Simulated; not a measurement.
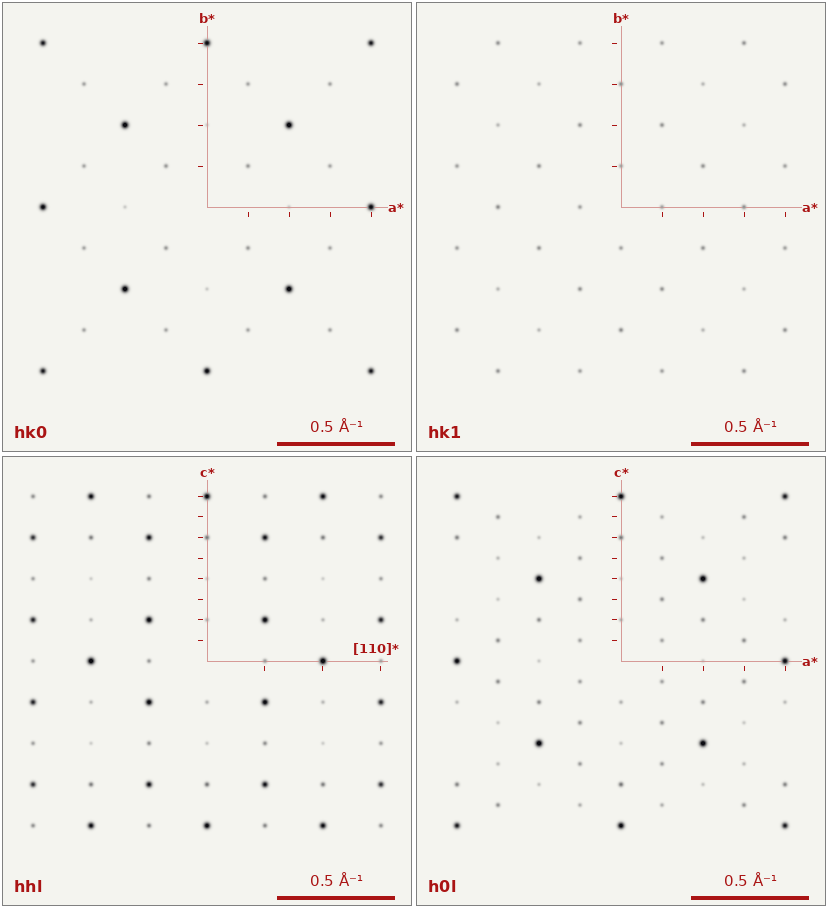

Four undistorted layers of reciprocal space, calculated for a single crystal (X-rays, kinematic |F|², B = 0.5 Å²). Tick marks count the reciprocal lattice steps of the conventional cell along each axis.

Q: What cell do the layers give?

A: a* = 0.177, b* = 0.177, c* = 0.089 Å⁻¹; the cell is tetragonal with a = 5.66 Å, c = 11.28 Å.

Q: List the systematic absences.

A: Reflections are present only under these conditions. hkl: h + k + l = 2n; hk0: h + k = 2n; h0l: h + l = 2n; hhl: l = 2n; h00: h = 2n; 00l: l = 2n. The lattice is body-centred (I). A few very weak reflections are below the display threshold.

Q: Which space groups fit?

A: The intensities have Laue symmetry 4/mmm (the hk0 layer shows 4mm, hk1 shows 4mm). With these conditions the candidates are I422 (No. 97), I4mm (No. 107), I-4m2 (No. 119), I-42m (No. 121), I4/mmm (No. 139). Diffraction geometry alone does not choose among them; the structure has I-42m. The compound is Cu3SbSe4. Structure: the input geometry of an electronic-structure calculation (not necessarily at equilibrium).

Cost: the calculation behind this (8 atoms in its input) took 58 s of wall time on 2 threads (processor not recorded). The program was a development build.
